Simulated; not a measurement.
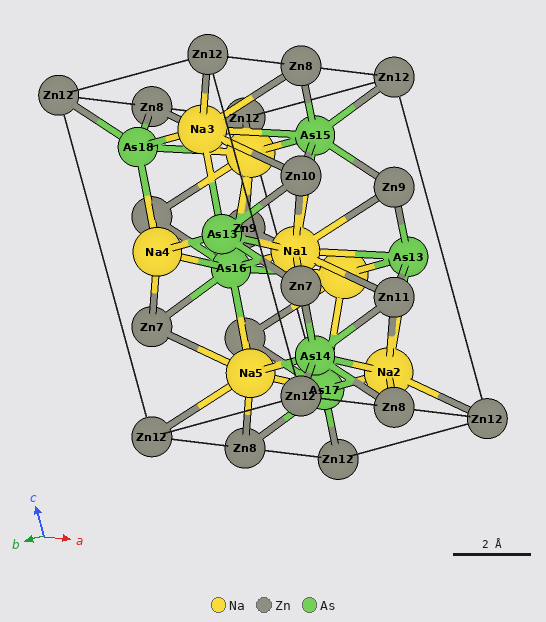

Fig. 1: The starting structure (ball-and-stick view of the cell of the calculation, seen at an oblique angle; atoms are numbered from 1 in the order of the input).

Run report: NaZnAs, molecular dynamics (part 1 of 2)

NaZnAs (18 atoms in the cell), computed with DFT PBE, scalar-relativistic, plane waves, PAW.

The structure derives from a Materials Project entry. The run did not end well. It belongs to a series of runs on one base structure; here: dynamics (NVT, Langevin thermostat) at 450 K, volume × 1.01. Figures and captions count atoms from 1; the log counts them from 0 in places.

What the program printed
```
Warning: md: disabling space-group detection — thermal motion breaks the input geometry's symmetry, so no spatial operation reduces the k-mesh or symmetrises the density; time reversal is kept, so that k and −k are solved as one point where they differ and the mesh holds both, and exact exchange and, on two spinor components, a DFT+U term hold to it where the run has them: on two components no moment then forms, and a state that bears one, which a typed moment (crystal.atoms[].spin; refused beside efield: under a hybrid functional) reaches, can lie lower, under hf by electronvolts; crystal.symmetry.detect: false (a key that needs symmetry detection or time reversal refuses this as the deck is read) with time_reversal: false beside it drops time reversal too
Warning: output.stress: scf.convergence.dr2_threshold = 1e-7 eV (the SCF's general default) is looser than the 1.8e-9 eV advised for a printed stress (1e-10 eV for each atom of the cell: 18). What an SCF threshold leaves in a stress goes as its square root, and in the free energy as the threshold itself, and one threshold admits the most on a small cell: of the crystals measured, under no hybrid functional and no lock of the moments, on runs that ended without the residual-converged pass, on stresses that held no estimate of that error, the worst erred by over 100 MPa in a component at 1e-7 eV an atom and by under 5 at 1e-10. Set scf.convergence.dr2_threshold to 1.8e-9 eV or tighter. The threshold is an SCF's pass mark: one that does not reach it within its budget of iterations ends unconverged, or closes short of it on a stop that the run arms, and scf.convergence.dr2_threshold's page says what that costs each kind of run
Engine: dft, x86_64-unknown-linux-gnu
Pseudopotentials: kind: paw
Pseudopotential: Na, paw, valence charge 9, recommended cutoff 420 eV (normal), Na.paw
Pseudopotential: Zn, paw, valence charge 12, recommended cutoff 420 eV (normal), Zn.paw
Pseudopotential: As, paw, valence charge 15, recommended cutoff 420 eV (normal), As.paw
Functional definition: PBE
  parameter kappa = 0.804
  parameter beta = 0.06672455060314922
  exchange = pbe_x(kappa = kappa, mu = beta*pi^2/3)
  correlation = pbe_c(beta = beta)
Crystal: 18 atoms, lattice volume = 365.634 Å³
Basis set: ecut = 420 eV, 7179 PW (Γ), exchange–correlation on 80×96×128 points (8 copies of the dense FFT grid, shifted against one another)
Bands: 130, of which v1, the nominal top of the filled ones, is band 108 counted from 1 (107 counted from 0)
Symmetry: 1 space group operations
k-points: 4 of 8 (time reversal used)
Non-local potential: Na, projectors of the file, l = 0: 3, l = 1: 2, l = 2: 1
Non-local potential: Zn, projectors of the file, l = 0: 2, l = 1: 2, l = 2: 3, l = 3: 1
Non-local potential: As, projectors of the file, l = 0: 2, l = 1: 2, l = 2: 3, l = 3: 1
PAW form: soft (Blöchl's): semilocal exchange-correlation on the pseudo side does not see the compensation charge
PAW one-centre angular grid: Na, 110 points (default); XC on 64 Gauss nodes
PAW one-centre angular grid: Zn, 590 points (default); XC on 64 Gauss nodes
PAW one-centre angular grid: As, 590 points (default); XC on 64 Gauss nodes
Initial density: superposition of atomic densities (neutral atoms: chi_scale 0, normalization atom), corrected by the library's trained network
Initial wavefunctions: pseudopotential atomic-orbital guess
Functional: x = pbe(κ = 0.804, μ = 0.2195149727645171), c = pbe(β = 0.06672455060314922)
SCF iter   1: F=—  HF=-57977.026109 eV  |F-HF|=—  |Δ(HF+E_count)|=         —  Δρ=1.73e-3  dr2=1.41e-2  ethr=1.77e-3  ⟨swp⟩=5.5  Hψ=1894  notcnv=0  defer=22
preconditioner: auto → Resta (q_TF=auto, 2.499 Å⁻¹)  ε∞=3.6  [insulator: Δε(μ)=1.284 eV  Ē_g=14.479 eV  σ=0.039 eV  W_gap=1.00  n_scr=100 (ndim 8)  ℏωp=23.3 eV  f_vac=0.079  D(μ)=0.00/eV (n_scr^D=0)  ε∞_Penn≈3.6]
SCF iter   2: F=—  HF=-57977.021236 eV  |F-HF|=—  |Δ(HF+E_count)|=   4.87e-3  Δρ=1.07e-3  dr2=5.77e-3  ethr=6.54e-6  ⟨swp⟩=2.0  Hψ=815  notcnv=0  defer=38
SCF iter   3: F=—  HF=-57977.022063 eV  |F-HF|=—  |Δ(HF+E_count)|=   8.27e-4  Δρ=6.51e-4  dr2=8.38e-4  ethr=2.67e-6  ⟨swp⟩=2.0  Hψ=898  notcnv=0  defer=38
SCF iter   4: F=—  HF=-57977.021605 eV  |F-HF|=—  |Δ(HF+E_count)|=   4.57e-4  Δρ=1.93e-4  dr2=1.49e-4  ethr=3.88e-7  ⟨swp⟩=2.0  Hψ=898  notcnv=0  defer=38
SCF iter   5: F=—  HF=-57977.021531 eV  |F-HF|=—  |Δ(HF+E_count)|=   7.44e-5  Δρ=9.87e-5  dr2=3.11e-5  ethr=6.92e-8  ⟨swp⟩=2.0  Hψ=898  notcnv=0  defer=38
SCF iter   6: F=—  HF=-57977.021871 eV  |F-HF|=—  |Δ(HF+E_count)|=   3.40e-4  Δρ=4.19e-5  dr2=8.39e-6  ethr=1.44e-8  ⟨swp⟩=2.0  Hψ=874  notcnv=0  defer=38
SCF iter   7: F=—  HF=-57977.021874 eV  |F-HF|=—  |Δ(HF+E_count)|=   2.55e-6  Δρ=2.26e-5  dr2=1.96e-6  ethr=3.88e-9  ⟨swp⟩=2.0  Hψ=874  notcnv=0  defer=38
SCF iter   8: F=-57977.021874 eV  HF=-57977.021874 eV  |F-HF|=9.31e-9  |Δ(HF+E_count)|=   4.77e-8  Δρ=5.29e-6  dr2=9.77e-8  ethr=4.63e-11  ⟨swp⟩=2.0  Hψ=1866  notcnv=0
SCF 1 converged in 8 iterations: F = -57977.021874 eV  dr2 = 9.77e-8
  greatest PAW one-centre occupation: 0.999 electrons in one spin orbital (limit 2), on the Na atom at site 4 (counted from 0), in its partial waves of l = 0
md step     0: t =     0.00 fs  T =   425.0 K  F+E_penalty+E_count = -57977.02187354 eV  E_kin = 0.988839 eV  P_inst = 1.6306 GPa  (8 SCF iters)
Initial density: handed on by an earlier stage of this run
Initial wavefunctions: those handed on with the density
iter 1 solved again at ethr=9.42e-6 eV; its pass at ethr=3.10e-3 eV (dr2=2.03e-2 eV) is discarded
SCF iter   1: F=—  HF=-57977.013600 eV  |F-HF|=—  |Δ(HF+E_count)|=         —  Δρ=2.68e-3  dr2=2.07e-2  ethr=9.42e-6  ⟨swp⟩=5.0  Hψ=2793  notcnv=0  defer=1
preconditioner: auto → Resta (q_TF=auto, 2.499 Å⁻¹)  ε∞=3.6  [insulator: Δε(μ)=1.289 eV  Ē_g=14.463 eV  σ=0.039 eV  W_gap=1.00  n_scr=100 (ndim 8)  ℏωp=23.3 eV  f_vac=0.078  D(μ)=0.00/eV (n_scr^D=0)  ε∞_Penn≈3.6]
SCF iter   2: F=—  HF=-57977.008038 eV  |F-HF|=—  |Δ(HF+E_count)|=   5.56e-3  Δρ=1.38e-3  dr2=4.86e-3  ethr=9.42e-6  ⟨swp⟩=1.8  Hψ=550  notcnv=0  defer=1
SCF iter   3: F=—  HF=-57977.006439 eV  |F-HF|=—  |Δ(HF+E_count)|=   1.60e-3  Δρ=3.17e-4  dr2=3.28e-4  ethr=2.25e-6  ⟨swp⟩=2.0  Hψ=789  notcnv=0  defer=1
SCF iter   4: F=—  HF=-57977.006332 eV  |F-HF|=—  |Δ(HF+E_count)|=   1.07e-4  Δρ=1.72e-4  dr2=8.54e-5  ethr=1.52e-7  ⟨swp⟩=2.0  Hψ=873  notcnv=0  defer=1
SCF iter   5: F=—  HF=-57977.006580 eV  |F-HF|=—  |Δ(HF+E_count)|=   2.48e-4  Δρ=4.04e-5  dr2=9.05e-6  ethr=3.95e-8  ⟨swp⟩=2.0  Hψ=697  notcnv=0  defer=1
SCF iter   6: F=—  HF=-57977.006580 eV  |F-HF|=—  |Δ(HF+E_count)|=   5.35e-7  Δρ=1.68e-5  dr2=1.26e-6  ethr=4.19e-9  ⟨swp⟩=2.0  Hψ=913  notcnv=0  defer=1
SCF iter   7: F=—  HF=-57977.006580 eV  |F-HF|=—  |Δ(HF+E_count)|=   3.86e-7  Δρ=5.28e-6  dr2=1.36e-7  ethr=5.85e-10  ⟨swp⟩=2.0  Hψ=873  notcnv=0  defer=1
SCF iter   8: F=-57977.006580 eV  HF=-57977.006580 eV  |F-HF|=3.05e-8  |Δ(HF+E_count)|=   8.54e-8  Δρ=3.40e-6  dr2=3.19e-8  ethr=4.63e-11  ⟨swp⟩=4.0  Hψ=1768  notcnv=0
SCF 2 converged in 8 iterations: F = -57977.006580 eV  dr2 = 3.19e-8
  greatest PAW one-centre occupation: 0.999 electrons in one spin orbital (limit 2), on the Na atom at site 0 (counted from 0), in its partial waves of l = 0
md step     1: t =     6.00 fs  T =   378.5 K  F+E_penalty+E_count = -57977.00658031 eV  E_kin = 0.880739 eV  P_inst = 1.4775 GPa  (8 SCF iters)
[... from here on the SCF iterations and repeated set-up lines of each step are left out, up to the last step ...]
SCF 3 converged in 7 iterations: F = -57976.963471 eV  dr2 = 9.89e-8
md step     2: t =    12.00 fs  T =   311.6 K  F+E_penalty+E_count = -57976.96347092 eV  E_kin = 0.724963 eV  P_inst = 1.3511 GPa  (7 SCF iters)
SCF 4 converged in 7 iterations: F = -57976.902524 eV  dr2 = 7.85e-8
md step     3: t =    18.00 fs  T =   415.2 K  F+E_penalty+E_count = -57976.90252386 eV  E_kin = 0.966143 eV  P_inst = 1.4034 GPa  (7 SCF iters)
SCF 5 converged in 8 iterations: F = -57976.831960 eV  dr2 = 3.04e-8
md step     4: t =    24.00 fs  T =   327.8 K  F+E_penalty+E_count = -57976.83196023 eV  E_kin = 0.762778 eV  P_inst = 1.3785 GPa  (8 SCF iters)
SCF 6 converged in 8 iterations: F = -57976.773363 eV  dr2 = 4.18e-8
md step     5: t =    30.00 fs  T =   349.1 K  F+E_penalty+E_count = -57976.77336251 eV  E_kin = 0.812288 eV  P_inst = 1.5037 GPa  (8 SCF iters)
SCF 7 converged in 8 iterations: F = -57976.718901 eV  dr2 = 2.82e-8
md step     6: t =    36.00 fs  T =   348.0 K  F+E_penalty+E_count = -57976.71890096 eV  E_kin = 0.809594 eV  P_inst = 1.6866 GPa  (8 SCF iters)
SCF 8 converged in 8 iterations: F = -57976.665206 eV  dr2 = 2.65e-8
md step     7: t =    42.00 fs  T =   265.6 K  F+E_penalty+E_count = -57976.66520616 eV  E_kin = 0.617933 eV  P_inst = 1.7598 GPa  (8 SCF iters)
SCF 9 converged in 7 iterations: F = -57976.619979 eV  dr2 = 9.64e-8
md step     8: t =    48.00 fs  T =   255.7 K  F+E_penalty+E_count = -57976.61997940 eV  E_kin = 0.594847 eV  P_inst = 1.8041 GPa  (7 SCF iters)
SCF 10 converged in 8 iterations: F = -57976.587741 eV  dr2 = 3.02e-8
md step     9: t =    54.00 fs  T =   281.2 K  F+E_penalty+E_count = -57976.58774131 eV  E_kin = 0.654363 eV  P_inst = 1.8879 GPa  (8 SCF iters)
SCF 11 converged in 8 iterations: F = -57976.558523 eV  dr2 = 4.49e-8
md step    10: t =    60.00 fs  T =   370.2 K  F+E_penalty+E_count = -57976.55852293 eV  E_kin = 0.861384 eV  P_inst = 2.0099 GPa  (8 SCF iters)
SCF 12 converged in 8 iterations: F = -57976.524645 eV  dr2 = 3.52e-8
md step    11: t =    66.00 fs  T =   416.1 K  F+E_penalty+E_count = -57976.52464536 eV  E_kin = 0.968021 eV  P_inst = 2.1076 GPa  (8 SCF iters)
SCF 13 converged in 8 iterations: F = -57976.500866 eV  dr2 = 1.81e-8
md step    12: t =    72.00 fs  T =   371.5 K  F+E_penalty+E_count = -57976.50086610 eV  E_kin = 0.864389 eV  P_inst = 2.1545 GPa  (8 SCF iters)
SCF 14 converged in 8 iterations: F = -57976.495214 eV  dr2 = 2.92e-8
md step    13: t =    78.00 fs  T =   480.0 K  F+E_penalty+E_count = -57976.49521378 eV  E_kin = 1.116920 eV  P_inst = 2.2752 GPa  (8 SCF iters)
SCF 15 converged in 8 iterations: F = -57976.510807 eV  dr2 = 3.99e-8
md step    14: t =    84.00 fs  T =   486.8 K  F+E_penalty+E_count = -57976.51080660 eV  E_kin = 1.132541 eV  P_inst = 2.2755 GPa  (8 SCF iters)
SCF 16 converged in 7 iterations: F = -57976.533602 eV  dr2 = 9.06e-8
md step    15: t =    90.00 fs  T =   488.9 K  F+E_penalty+E_count = -57976.53360199 eV  E_kin = 1.137611 eV  P_inst = 2.2286 GPa  (7 SCF iters)
SCF 17 converged in 8 iterations: F = -57976.526849 eV  dr2 = 4.07e-8
md step    16: t =    96.00 fs  T =   617.6 K  F+E_penalty+E_count = -57976.52684931 eV  E_kin = 1.436878 eV  P_inst = 2.2783 GPa  (8 SCF iters)
SCF 18 converged in 8 iterations: F = -57976.496411 eV  dr2 = 2.57e-8
md step    17: t =   102.00 fs  T =   554.0 K  F+E_penalty+E_count = -57976.49641139 eV  E_kin = 1.289055 eV  P_inst = 2.2026 GPa  (8 SCF iters)
SCF 19 converged in 8 iterations: F = -57976.459085 eV  dr2 = 1.98e-8
md step    18: t =   108.00 fs  T =   361.0 K  F+E_penalty+E_count = -57976.45908507 eV  E_kin = 0.839828 eV  P_inst = 2.0498 GPa  (8 SCF iters)
SCF 20 converged in 7 iterations: F = -57976.429558 eV  dr2 = 8.15e-8
md step    19: t =   114.00 fs  T =   400.6 K  F+E_penalty+E_count = -57976.42955759 eV  E_kin = 0.932162 eV  P_inst = 2.0537 GPa  (7 SCF iters)
SCF 21 converged in 9 iterations: F = -57976.400598 eV  dr2 = 9.09e-9
md step    20: t =   120.00 fs  T =   440.5 K  F+E_penalty+E_count = -57976.40059803 eV  E_kin = 1.024925 eV  P_inst = 2.0341 GPa  (9 SCF iters)
SCF 22 converged in 7 iterations: F = -57976.371783 eV  dr2 = 7.76e-8
md step    21: t =   126.00 fs  T =   418.6 K  F+E_penalty+E_count = -57976.37178270 eV  E_kin = 0.974012 eV  P_inst = 2.0056 GPa  (7 SCF iters)
SCF iter   1: F=—  HF=-57976.322421 eV  |F-HF|=—  |Δ(HF+E_count)|=         —  Δρ=1.22e-3  dr2=4.22e-3  ethr=1.76e-5  ⟨swp⟩=5.0  Hψ=1800  notcnv=0  defer=40
automatic band count: iteration 1 solves 125 bands in place of 130: the levels show a gap, and the empty bands left out lie too high to hold charge; the band table lists the bands solved (type scf.n_extra_bands for more)
preconditioner: auto → Resta (q_TF=auto, 2.499 Å⁻¹)  ε∞=5.6  [insulator: Δε(μ)=1.307 eV  Ē_g=9.363 eV  σ=0.039 eV  W_gap=1.00  n_scr=100 (ndim 8)  ℏωp=20.2 eV  f_vac=0.073  D(μ)=0.00/eV (n_scr^D=0)  ε∞_Penn≈5.6]
SCF iter   2: F=—  HF=-57976.321369 eV  |F-HF|=—  |Δ(HF+E_count)|=   1.05e-3  Δρ=6.38e-4  dr2=1.19e-3  ethr=1.95e-6  ⟨swp⟩=1.0  Hψ=576  notcnv=0  defer=40
SCF iter   3: F=—  HF=-57976.320994 eV  |F-HF|=—  |Δ(HF+E_count)|=   3.76e-4  Δρ=1.64e-4  dr2=7.58e-5  ethr=5.53e-7  ⟨swp⟩=2.0  Hψ=748  notcnv=0  defer=40
SCF iter   4: F=—  HF=-57976.321011 eV  |F-HF|=—  |Δ(HF+E_count)|=   1.75e-5  Δρ=7.12e-5  dr2=1.83e-5  ethr=3.51e-8  ⟨swp⟩=2.0  Hψ=868  notcnv=0  defer=40
SCF iter   5: F=—  HF=-57976.321008 eV  |F-HF|=—  |Δ(HF+E_count)|=   3.63e-6  Δρ=2.91e-5  dr2=3.17e-6  ethr=8.46e-9  ⟨swp⟩=2.0  Hψ=748  notcnv=0  defer=40
SCF iter   6: F=—  HF=-57976.321007 eV  |F-HF|=—  |Δ(HF+E_count)|=   6.11e-7  Δρ=1.31e-5  dr2=6.45e-7  ethr=1.47e-9  ⟨swp⟩=2.0  Hψ=868  notcnv=0  defer=40
SCF iter   7: F=—  HF=-57976.321007 eV  |F-HF|=—  |Δ(HF+E_count)|=   6.47e-8  Δρ=6.18e-6  dr2=1.47e-7  ethr=2.99e-10  ⟨swp⟩=2.0  Hψ=892  notcnv=0  defer=40
SCF iter   8: F=-57976.321007 eV  HF=-57976.321007 eV  |F-HF|=5.89e-9  |Δ(HF+E_count)|=   3.54e-8  Δρ=2.74e-6  dr2=2.78e-8  ethr=4.63e-11  ⟨swp⟩=4.0  Hψ=1660  notcnv=0
SCF 23 converged in 8 iterations: F = -57976.321007 eV  dr2 = 2.78e-8
md step    22: t =   132.00 fs  T =   416.2 K  F+E_penalty+E_count = -57976.32100727 eV  E_kin = 0.968291 eV  P_inst = 2.0616 GPa  (8 SCF iters)
iter 1 solved again at ethr=1.34e-5 eV; its pass at ethr=3.10e-3 eV (dr2=2.89e-2 eV) is discarded
SCF iter   1: F=—  HF=-57976.281862 eV  |F-HF|=—  |Δ(HF+E_count)|=         —  Δρ=2.86e-3  dr2=2.92e-2  ethr=1.34e-5  ⟨swp⟩=2.5  Hψ=2809  notcnv=0
preconditioner: auto → Resta (q_TF=auto, 2.499 Å⁻¹)  ε∞=5.1  [insulator: Δε(μ)=1.299 eV  Ē_g=9.909 eV  σ=0.039 eV  W_gap=1.00  n_scr=100 (ndim 8)  ℏωp=20.2 eV  f_vac=0.074  D(μ)=0.00/eV (n_scr^D=0)  ε∞_Penn≈5.1]
SCF iter   2: F=—  HF=-57976.274649 eV  |F-HF|=—  |Δ(HF+E_count)|=   7.21e-3  Δρ=1.52e-3  dr2=7.30e-3  ethr=1.34e-5  ⟨swp⟩=1.5  Hψ=523  notcnv=0
SCF iter   3: F=—  HF=-57976.272213 eV  |F-HF|=—  |Δ(HF+E_count)|=   2.44e-3  Δρ=3.75e-4  dr2=3.88e-4  ethr=3.38e-6  ⟨swp⟩=2.0  Hψ=808  notcnv=0
SCF iter   4: F=—  HF=-57976.272055 eV  |F-HF|=—  |Δ(HF+E_count)|=   1.58e-4  Δρ=1.99e-4  dr2=1.30e-4  ethr=1.79e-7  ⟨swp⟩=2.0  Hψ=920  notcnv=0
SCF iter   5: F=—  HF=-57976.272003 eV  |F-HF|=—  |Δ(HF+E_count)|=   5.19e-5  Δρ=5.41e-5  dr2=1.70e-5  ethr=6.02e-8  ⟨swp⟩=2.0  Hψ=711  notcnv=0
SCF iter   6: F=—  HF=-57976.272057 eV  |F-HF|=—  |Δ(HF+E_count)|=   5.41e-5  Δρ=2.09e-5  dr2=2.25e-6  ethr=7.87e-9  ⟨swp⟩=2.0  Hψ=920  notcnv=0
SCF iter   7: F=—  HF=-57976.272058 eV  |F-HF|=—  |Δ(HF+E_count)|=   4.61e-7  Δρ=6.90e-6  dr2=2.20e-7  ethr=1.04e-9  ⟨swp⟩=2.0  Hψ=920  notcnv=0
```

Cost: the PBE dynamics run behind this (18 atoms in its input) was stopped at its time limit after 2.5 min of wall time on 4 threads of Intel Xeon Platinum 8375C (Ice Lake). Launch command: `dft run input.yaml --threads 4 --pin off --max-ram 5120MiB --backend cpu --events-out ev --progress --plain --runs-dir out`. The host was shared, and the program was a development build.
